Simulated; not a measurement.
PtTe2: single-point calculation (part 1 of 2)

The run: single-point calculation of PtTe2 (6 atoms in the cell). Method and program: DFT LDA+U+J, non-collinear, scalar-relativistic, plane waves, PAW, U = 4 eV, J = 0.5 eV on Pt atom 3 d; U = 4 eV, J = 0.5 eV on Pt atom 6 d.

The structure derives from an entry of the Crystallography Open Database. It belongs to a series of runs on one base structure; here: canted directions free. Figures and captions count atoms from 1; the log counts them from 0 in places.

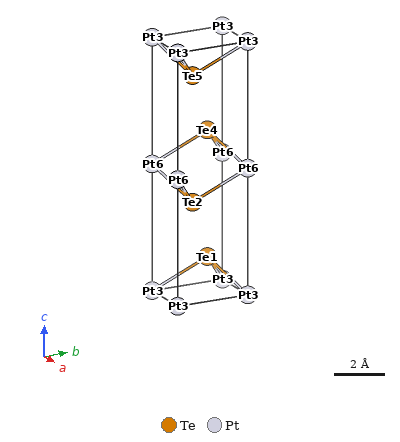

Figure 1. The structure as given in the input (ball-and-stick view of the cell of the calculation, seen slightly off an axis; atoms are numbered from 1 in the order of the input). Near neighbours in the crystal (not all of them lie inside the picture): Te has 3 Pt at 2.66 Å; Pt has 6 Te at 2.66 Å.

Summary:

```csv
quantity,value
outcome,converged
space group (tolerance 0.01 Å),P-3m1 (164)
electrons treated,100
free energy,−51798.3564 eV
Fermi energy,13.561 eV
gap on the k-point mesh,none (metallic)
net moment of the cell,0.00 μB
integrated absolute moment,0.00 μB
pressure,1.19 GPa
largest force (length of the vector),0.619 eV/Å
hardware,"4 threads of Intel Xeon @ 2.50GHz (Skylake/Cascade Lake), 189 GiB of memory available, shared host"
wall time,3.7 min (CPU time 10 min)
peak memory,1.8 GiB
```

Remarks:

The program warns: starting moments were lost or changed; the typed occupations were not kept.

Input:
```yaml
crystal:
  lattice:
    - [4.01799945, 0.0, 0.0]
    - [-2.00899973, 3.4796896, 0.0]
    - [0.0, 0.0, 10.42399866]
  atoms:
    - { symbol: Te, position: [0.3333333333, 0.6666666667, 0.125] }
    - { symbol: Te, position: [0.6666666667, 0.3333333333, 0.375] }
    - { symbol: Pt, position: [0.0, 0.0, 0.0], spin: 4.0, spin_axis: [0.0, 0.0, 1.0] }
    - { symbol: Te, position: [0.3333333333, 0.6666666667, 0.625] }
    - { symbol: Te, position: [0.6666666667, 0.3333333333, 0.875] }
    - { symbol: Pt, position: [0.0, 0.0, 0.5], spin: 4.0, spin_axis: [0.866025, 0.0, 0.5] }
basis:
  ecutwfc: 420
  ecutrho_ratio: 4
kpoints:
  mp_grid: { grid: [6, 6, 2] }
hamiltonian:
  xc: lda
  hubbard:
    sites:
      - { site: 2, l: d, u: 4.0, j: 0.5, starting_ns: [{ occupation_matrix: s2 }] }
      - { site: 5, l: d, u: 4.0, j: 0.5, starting_ns: [{ occupation_matrix: s5 }] }
    occupation_matrices:
      s2:
        spinor_matrix:
          - [[0.97, 0.0], [0.0, 0.0], [0.0, 0.0], [0.0, 0.0], [0.0, 0.0], [0.0, 0.0], [0.0, 0.0], [0.0, 0.0], [0.0, 0.0], [0.0, 0.0]]
          - [[0.0, 0.0], [0.97, 0.0], [0.0, 0.0], [0.0, 0.0], [0.0, 0.0], [0.0, 0.0], [0.0, 0.0], [0.0, 0.0], [0.0, 0.0], [0.0, 0.0]]
          - [[0.0, 0.0], [0.0, 0.0], [0.97, 0.0], [0.0, 0.0], [0.0, 0.0], [0.0, 0.0], [0.0, 0.0], [0.0, 0.0], [0.0, 0.0], [0.0, 0.0]]
          - [[0.0, 0.0], [0.0, 0.0], [0.0, 0.0], [0.97, 0.0], [0.0, 0.0], [0.0, 0.0], [0.0, 0.0], [0.0, 0.0], [0.0, 0.0], [0.0, 0.0]]
          - [[0.0, 0.0], [0.0, 0.0], [0.0, 0.0], [0.0, 0.0], [0.97, 0.0], [0.0, 0.0], [0.0, 0.0], [0.0, 0.0], [0.0, 0.0], [0.0, 0.0]]
          - [[0.0, 0.0], [0.0, 0.0], [0.0, 0.0], [0.0, 0.0], [0.0, 0.0], [0.02, 0.0], [0.0, 0.0], [0.0, 0.0], [0.0, 0.0], [0.0, 0.0]]
          - [[0.0, 0.0], [0.0, 0.0], [0.0, 0.0], [0.0, 0.0], [0.0, 0.0], [0.0, 0.0], [0.39551, 0.0], [0.0, 0.0], [0.0, 0.0], [-0.46446, 0.0]]
          - [[0.0, 0.0], [0.0, 0.0], [0.0, 0.0], [0.0, 0.0], [0.0, 0.0], [0.0, 0.0], [0.0, 0.0], [0.02, 0.0], [0.0, 0.0], [0.0, 0.0]]
          - [[0.0, 0.0], [0.0, 0.0], [0.0, 0.0], [0.0, 0.0], [0.0, 0.0], [0.0, 0.0], [0.0, 0.0], [0.0, 0.0], [0.02, 0.0], [0.0, 0.0]]
          - [[0.0, 0.0], [0.0, 0.0], [0.0, 0.0], [0.0, 0.0], [0.0, 0.0], [0.0, 0.0], [-0.46446, 0.0], [0.0, 0.0], [0.0, 0.0], [0.59449, 0.0]]
      s5:
        spinor_matrix:
          - [[0.7325, 0.0], [0.0, 0.0], [0.0, 0.0], [0.0, 0.0], [0.0, 0.0], [0.41136, 0.0], [0.0, 0.0], [0.0, 0.0], [0.0, 0.0], [0.0, 0.0]]
          - [[0.0, 0.0], [0.82638, 0.0], [0.0, 0.0], [0.0, 0.0], [-0.11612, 0.0], [0.0, 0.0], [0.24876, 0.0], [0.0, 0.0], [0.0, 0.0], [0.20112, 0.0]]
          - [[0.0, 0.0], [0.0, 0.0], [0.7325, 0.0], [0.0, 0.0], [0.0, 0.0], [0.0, 0.0], [0.0, 0.0], [0.41136, 0.0], [0.0, 0.0], [0.0, 0.0]]
          - [[0.0, 0.0], [0.0, 0.0], [0.0, 0.0], [0.7325, 0.0], [0.0, 0.0], [0.0, 0.0], [0.0, 0.0], [0.0, 0.0], [0.41136, 0.0], [0.0, 0.0]]
          - [[0.0, 0.0], [-0.11612, 0.0], [0.0, 0.0], [0.0, 0.0], [0.87612, 0.0], [0.0, 0.0], [0.20112, 0.0], [0.0, 0.0], [0.0, 0.0], [0.1626, 0.0]]
          - [[0.41136, 0.0], [0.0, 0.0], [0.0, 0.0], [0.0, 0.0], [0.0, 0.0], [0.2575, 0.0], [0.0, 0.0], [0.0, 0.0], [0.0, 0.0], [0.0, 0.0]]
          - [[0.0, 0.0], [0.24876, 0.0], [0.0, 0.0], [0.0, 0.0], [0.20112, 0.0], [0.0, 0.0], [0.53913, 0.0], [0.0, 0.0], [0.0, 0.0], [-0.34835, 0.0]]
          - [[0.0, 0.0], [0.0, 0.0], [0.41136, 0.0], [0.0, 0.0], [0.0, 0.0], [0.0, 0.0], [0.0, 0.0], [0.2575, 0.0], [0.0, 0.0], [0.0, 0.0]]
          - [[0.0, 0.0], [0.0, 0.0], [0.0, 0.0], [0.41136, 0.0], [0.0, 0.0], [0.0, 0.0], [0.0, 0.0], [0.0, 0.0], [0.2575, 0.0], [0.0, 0.0]]
          - [[0.0, 0.0], [0.20112, 0.0], [0.0, 0.0], [0.0, 0.0], [0.1626, 0.0], [0.0, 0.0], [-0.34835, 0.0], [0.0, 0.0], [0.0, 0.0], [0.68837, 0.0]]
    ns_hold: { iters: 8 }
scf:
  occupations: { method: gaussian, width: 0.05 }
  lower_state_search: "off"
  max_iter: 150
output:
  forces: true
  stress: true
  eigenvalues: true
  populations: true
  hubbard: { sites: [{ site: 2, l: d }, { site: 5, l: d }] }
  write_density: true
  write_potential: true
  elf: true
  volumetric_format: npy
magnetization:
  noncollinear: true
  spin_orbit: false
```

Launched with:
```bash
dft run input.yaml --threads 4 --pin off --max-ram 6144MiB --backend cpu --events-out ev --progress --plain --runs-dir out
```

What the program printed:
```
Te: projections on atomic orbitals take those of the free atom [Kr] 4d10 5s2 5p4, of charge +0.00 (hamiltonian.pseudopotentials.projection_atoms); the dataset's partial waves leave at most 7.8e-6 of an orbital's norm unspanned inside its sphere
Pt: projections on atomic orbitals take those of the free atom [Kr 4d10 4f14] 5s2 5p6 5d9 6s1, of charge +0.00 (hamiltonian.pseudopotentials.projection_atoms); the dataset's partial waves leave at most 9.1e-5 of an orbital's norm unspanned inside its sphere
Engine: dft, x86_64-unknown-linux-gnu
Pseudopotentials: kind: paw
Pseudopotential: Te, paw, valence charge 16, recommended cutoff 420 eV (normal), Te.paw
Pseudopotential: Pt, paw, valence charge 18, recommended cutoff 420 eV (normal), Pt.paw
Functional definition: SPW92
  exchange = slater_x
  correlation = pw_c
Crystal: 6 atoms, lattice volume = 145.742 Å³
Basis set: ecut = 420 eV, 2855 PW (Γ)
Bands: 120, of which v1, the nominal top of the filled ones, is band 100 counted from 1 (99 counted from 0)
Symmetry: 2 space group operations
Magnetic group: BNS 2.4 (UNI 4), of the structure as read, at distance tolerance 5.3e-5 Å
k-points: 40 of 72
Non-local potential: Te, projectors of the file, l = 0: 2, l = 1: 2, l = 2: 2, l = 3: 2
Non-local potential: Pt, projectors of the file, l = 0: 3, l = 1: 2, l = 2: 2, l = 3: 1
PAW form: soft (Blöchl's): semilocal exchange-correlation on the pseudo side does not see the compensation charge
PAW frozen core: Te, regenerated for the run's functional, and the local potential with it (the file was generated under x = pbe(κ = 0.804, μ = 0.2195149727645171), c = pbe(β = 0.06672455060314922))
PAW frozen core: Pt, regenerated for the run's functional, and the local potential with it (the file was generated under x = pbe(κ = 0.804, μ = 0.2195149727645171), c = pbe(β = 0.06672455060314922))
PAW one-centre angular grid: Te, 590 points (default); XC on 64 Gauss nodes
PAW one-centre angular grid: Pt, 590 points (default); XC on 64 Gauss nodes
Initial density: superposition of atomic densities (chi_scale 0.1, normalization cell)
Starting moments: Σ|m| = 8 μB on 2 of 6 sites
Initial wavefunctions: pseudopotential atomic-orbital guess
Functional: x = slater, c = lda
SCF iter   1: F=—  HF=-51787.482044 eV  |F-HF|=—  |Δ(HF+E_count)|=         —  Δρ=1.34e-1  dr2=7.39e0  dr2_m=9.59e0  ethr=3.10e-3  |M|=1.45e0 ∫|m|=3.04e0 μB  |m|>n=0.0e0 m-floor=0.0e0 τ_xc=9.2e-17  β_m=0.30  ⟨swp⟩=6.0  Hψ=17467  notcnv=0  defer=96
preconditioner: auto → Kerker (q_TF=auto, 2.562 Å⁻¹)  [metal: Δε(μ)=0.014 eV  Ē_g=9.352 eV  σ=0.050 eV  W_gap=0.16  n_scr=50 (ndim 8)  ℏωp=20.4 eV  f_vac=0.006  D(μ)=4.77/eV (n_scr^D=38)]
spin=Noncollinear: Kerker preconditioning applied to the charge; magnetization (m_x, m_y, m_z) channels mix plain (no charge-response kernel on spin).
SCF iter   2: F=—  HF=-51787.443716 eV  |F-HF|=—  |Δ(HF+E_count)|=   3.83e-2  Δρ=1.05e-1  dr2=1.14e0  dr2_m=5.89e0  ethr=3.10e-3  |M|=8.60e-1 ∫|m|=2.47e0 μB  |m|>n=0.0e0 m-floor=0.0e0 τ_xc=5.1e-17  β_m=0.30  ⟨swp⟩=2.5  Hψ=6720  notcnv=0  defer=484
SCF iter   3: F=—  HF=-51787.895006 eV  |F-HF|=—  |Δ(HF+E_count)|=   4.51e-1  Δρ=7.80e-2  dr2=1.71e-1  dr2_m=3.26e0  ethr=1.14e-3  |M|=7.58e-1 ∫|m|=2.13e0 μB  |m|>n=0.0e0 m-floor=0.0e0 τ_xc=3.2e-17  β_m=0.30  ⟨swp⟩=2.5  Hψ=6021  notcnv=0  defer=499
SCF iter   4: F=—  HF=-51788.252570 eV  |F-HF|=—  |Δ(HF+E_count)|=   3.58e-1  Δρ=5.67e-2  dr2=6.92e-2  dr2_m=1.72e0  ethr=1.71e-4  |M|=7.22e-1 ∫|m|=1.98e0 μB  |m|>n=0.0e0 m-floor=0.0e0 τ_xc=2.1e-17  β_m=0.30  ⟨swp⟩=2.1  Hψ=6741  notcnv=0  defer=501
SCF iter   5: F=—  HF=-51788.439700 eV  |F-HF|=—  |Δ(HF+E_count)|=   1.87e-1  Δρ=4.07e-2  dr2=1.20e-2  dr2_m=8.91e-1  ethr=6.92e-5  |M|=7.08e-1 ∫|m|=1.92e0 μB  |m|>n=0.0e0 m-floor=0.0e0 τ_xc=1.3e-17  β_m=0.30  ⟨swp⟩=2.0  Hψ=6042  notcnv=0  defer=501
SCF iter   6: F=—  HF=-51788.541864 eV  |F-HF|=—  |Δ(HF+E_count)|=   1.02e-1  Δρ=2.92e-2  dr2=6.33e-3  dr2_m=4.59e-1  ethr=1.20e-5  |M|=7.02e-1 ∫|m|=1.88e0 μB  |m|>n=0.0e0 m-floor=0.0e0 τ_xc=9.8e-18  β_m=0.30  ⟨swp⟩=3.2  Hψ=9817  notcnv=0  defer=488
SCF iter   7: F=—  HF=-51788.593867 eV  |F-HF|=—  |Δ(HF+E_count)|=   5.20e-2  Δρ=2.14e-2  dr2=7.35e-4  dr2_m=2.48e-1  ethr=6.33e-6  |M|=6.95e-1 ∫|m|=1.81e0 μB  |m|>n=0.0e0 m-floor=0.0e0 τ_xc=7.4e-18  β_m=0.30  ⟨swp⟩=2.0  Hψ=8850  notcnv=0  defer=488
Mixer restart at iter 7: flushing history
spin-set hold released at iteration 7 (site moments contracting): the magnetisation degrees of freedom join the quasi-Newton model from the next iteration; the mixer history was flushed
SCF iter   8: F=—  HF=-51788.622530 eV  |F-HF|=—  |Δ(HF+E_count)|=   2.87e-2  Δρ=1.56e-2  dr2=8.12e-4  dr2_m=1.31e-1  ethr=7.35e-7  |M|=6.92e-1 ∫|m|=1.77e0 μB  |m|>n=0.0e0 m-floor=0.0e0 τ_xc=6.3e-18  β_m=0.65  ⟨swp⟩=2.0  Hψ=8154  notcnv=0  defer=488
SCF iter   9: F=—  HF=-51788.655241 eV  |F-HF|=—  |Δ(HF+E_count)|=   3.27e-2  Δρ=3.25e-4  dr2=1.39e-4  dr2_m=5.74e-5  ethr=7.35e-7  |M|=6.84e-1 ∫|m|=1.66e0 μB  |m|>n=0.0e0 m-floor=0.0e0 τ_xc=3.2e-18  β_m=0.65  ⟨swp⟩=3.0  Hψ=9803  notcnv=0  defer=488
Mixer restart at iter 9: flushing history
SCF iter  10: F=—  HF=-51788.686858 eV  |F-HF|=—  |Δ(HF+E_count)|=         —  Δρ=3.47e-4  dr2=1.59e-4  dr2_m=6.57e-5  ethr=1.39e-7  |M|=6.84e-1 ∫|m|=1.65e0 μB  |m|>n=0.0e0 m-floor=0.0e0 τ_xc=3.5e-18  β_m=0.65  ⟨swp⟩=1.4  Hψ=4974  notcnv=0  defer=485
SCF iter  11: F=—  HF=-51796.710536 eV  |F-HF|=—  |Δ(HF+E_count)|=    8.02e0  Δρ=1.43e-2  dr2=5.84e-1  dr2_m=9.61e-2  ethr=1.39e-7  |M|=4.28e-1 ∫|m|=9.06e-1 μB  |m|>n=0.0e0 m-floor=0.0e0 τ_xc=3.2e-18  β_m=0.34  ⟨swp⟩=5.1  Hψ=12677  notcnv=0  defer=485
SCF iter  12: F=—  HF=-51797.695605 eV  |F-HF|=—  |Δ(HF+E_count)|=   9.85e-1  Δρ=1.14e-2  dr2=1.29e-1  dr2_m=6.78e-2  ethr=1.39e-7  |M|=2.43e-1 ∫|m|=6.63e-1 μB  |m|>n=0.0e0 m-floor=0.0e0 τ_xc=2.0e-18  β_m=0.79  ⟨swp⟩=4.8  Hψ=15454  notcnv=0  defer=486
SCF iter  13: F=—  HF=-51798.343361 eV  |F-HF|=—  |Δ(HF+E_count)|=   6.48e-1  Δρ=4.63e-3  dr2=4.37e-3  dr2_m=1.09e-2  ethr=1.39e-7  |M|=3.41e-2 ∫|m|=1.46e-1 μB  |m|>n=0.0e0 m-floor=0.0e0 τ_xc=2.4e-19  β_m=0.90  ⟨swp⟩=4.9  Hψ=15470  notcnv=0  defer=486
SCF iter  14: F=—  HF=-51798.356104 eV  |F-HF|=—  |Δ(HF+E_count)|=   1.27e-2  Δρ=7.45e-4  dr2=1.39e-3  dr2_m=2.79e-4  ethr=1.39e-7  |M|=6.15e-3 ∫|m|=2.39e-2 μB  |m|>n=0.0e0 m-floor=0.0e0 τ_xc=6.7e-21  β_m=0.95  ⟨swp⟩=3.3  Hψ=13401  notcnv=0  defer=482
SCF iter  15: F=—  HF=-51798.356267 eV  |F-HF|=—  |Δ(HF+E_count)|=   1.62e-4  Δρ=1.46e-4  dr2=8.78e-5  dr2_m=3.77e-6  ethr=1.39e-7  |M|=1.15e-3 ∫|m|=3.03e-3 μB  |m|>n=0.0e0 m-floor=0.0e0 τ_xc=3.0e-22  β_m=0.95  ⟨swp⟩=2.9  Hψ=8569  notcnv=0  defer=482
SCF iter  16: F=—  HF=-51798.356382 eV  |F-HF|=—  |Δ(HF+E_count)|=   1.15e-4  Δρ=7.07e-5  dr2=1.92e-5  dr2_m=2.42e-7  ethr=8.78e-8  |M|=4.73e-4 ∫|m|=6.16e-4 μB  |m|>n=0.0e0 m-floor=0.0e0 τ_xc=1.7e-23  β_m=0.97  ⟨swp⟩=3.0  Hψ=7661  notcnv=0  defer=482
SCF iter  17: F=—  HF=-51798.356378 eV  |F-HF|=—  |Δ(HF+E_count)|=   3.94e-6  Δρ=1.93e-5  dr2=1.59e-6  dr2_m=8.36e-8  ethr=1.92e-8  |M|=1.22e-4 ∫|m|=4.48e-4 μB  |m|>n=0.0e0 m-floor=0.0e0 τ_xc=5.2e-24  β_m=0.95  ⟨swp⟩=2.0  Hψ=6016  notcnv=0  defer=482
SCF iter  18: F=—  HF=-51798.356378 eV  |F-HF|=—  |Δ(HF+E_count)|=   2.21e-7  Δρ=8.17e-6  dr2=2.36e-7  dr2_m=8.67e-9  ethr=1.59e-9  |M|=6.10e-5 ∫|m|=1.56e-4 μB  |m|>n=0.0e0 m-floor=0.0e0 τ_xc=6.6e-25  β_m=0.98  ⟨swp⟩=2.3  Hψ=6380  notcnv=0  defer=482
iter 19 did not close the SCF: its close was put off for a magnetic moment that had not settled (scf_convergence_deferred on its scf_iter line)
SCF iter  19: F=-51798.356378 eV  HF=-51798.356378 eV  |F-HF|=7.69e-9  |Δ(HF+E_count)|=   2.69e-8  Δρ=2.90e-6  dr2=2.03e-8  dr2_m=3.06e-10  ethr=1.00e-10  |M|=1.84e-6 ∫|m|=1.81e-5 μB  |m|>n=0.0e0 m-floor=0.0e0 τ_xc=4.8e-28  β_m=0.99  ⟨swp⟩=16.1  Hψ=35053  notcnv=0
SCF iter  20: F=-51798.356378 eV  HF=-51798.356378 eV  |F-HF|=7.93e-10  |Δ(HF+E_count)|=   2.04e-9  Δρ=9.82e-7  dr2=2.65e-9  dr2_m=1.89e-11  ethr=2.03e-11  |M|=4.38e-7 ∫|m|=6.49e-6 μB  |m|>n=0.0e0 m-floor=0.0e0 τ_xc=6.6e-29  ⟨swp⟩=5.5  Hψ=24364  notcnv=0
WARN: the starting moments were not kept: the SCF closed with an absolute magnetisation of 6.4e-6 μB, where they sum to 8 μB in size (2 sites). That is at most 0.1 of that sum. Measured as dr2_m measures the in/out step, that magnetisation stands 4.6e-12 eV from none, at or under the dr2_threshold of 1.0e-7 eV: it is no larger than a step whose dr2_m would equal this threshold. The system may hold no moment; this SCF shows only that its start led to no more than that. To try another start: raise the starting moments (crystal.atoms[].spin, magnetization.per_species, magnetization.initial_magnetization, or on a non-collinear deck that types none of these the spinor_matrix: blocks that start its atoms; where the total moment is fixed, keep their sum and leave initial_magnetization as it is; typed ones take the place of any that the run laid by itself, positive ones on a crystal's lanthanoids without a Hubbard term where scf.initial_density.shell_occupations: [] is typed) or, if the notice of its spin-set hold's release reads "site moments contracting" or "site moments show no strong build", lengthen the hold (scf.mixing.spin_hold: { on: { confirm: 4 } }). Each may lead to a state that holds a moment. A second SCF, from the converged charge density, with the starting moments and any scf.initial_density.shell_occupations laid on it anew, would have followed, and was not run: the deck does not ask for one (magnetization.retry_lost_moments is false, the default). To let it run, set magnetization.retry_lost_moments: true and run the deck again, where that key's refused combinations let it; where memory then withholds it, that run's warning says so.
WARN: hamiltonian.hubbard: on 2 of 2 specified blocks the occupation matrix of this SCF's result fails the test of the specified filling. At site 2 (sites count from 0 in the list of atoms of the cell that this SCF solves) the least filled combination of the orbitals specified full has occupation 0.800, and the fullest combination of the orbitals specified empty has occupation 0.978; the filling counts as kept where the first is at least 0.75 and exceeds the second by more than 0.25. The same holds at site 5. The state of this SCF's result may not hold the specified filling, though these bounds can also misjudge a state that does. This warning does not say which state is lower in energy, or whether the specified filling is a self-consistent state at all; see hamiltonian.hubbard.sites[].starting_ns, Limitations, and scf.initial_density.shell_occupations in the input reference
SCF 1 converged in 20 iterations: F = -51798.356378 eV  dr2 = 2.65e-9
  greatest PAW one-centre occupation: 1.000 electrons in one spin orbital (limit 2), on the Pt atom at site 2 (counted from 0), in its partial waves of l = 0
```

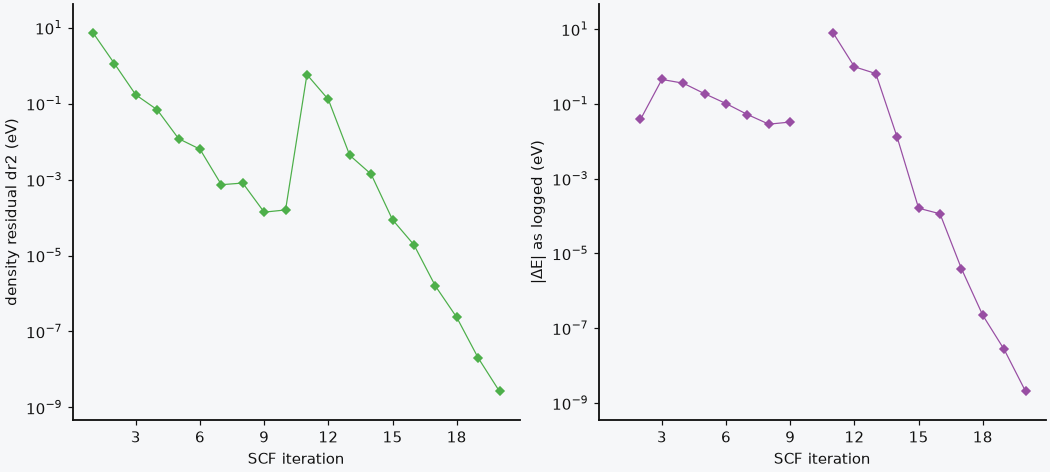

Figure 2. Convergence of the self-consistent field: density residual dr2 and size of the energy change against the SCF iteration. The residual comes down, with one marked jump up, by a factor of about 4 × 10³, at step 11.
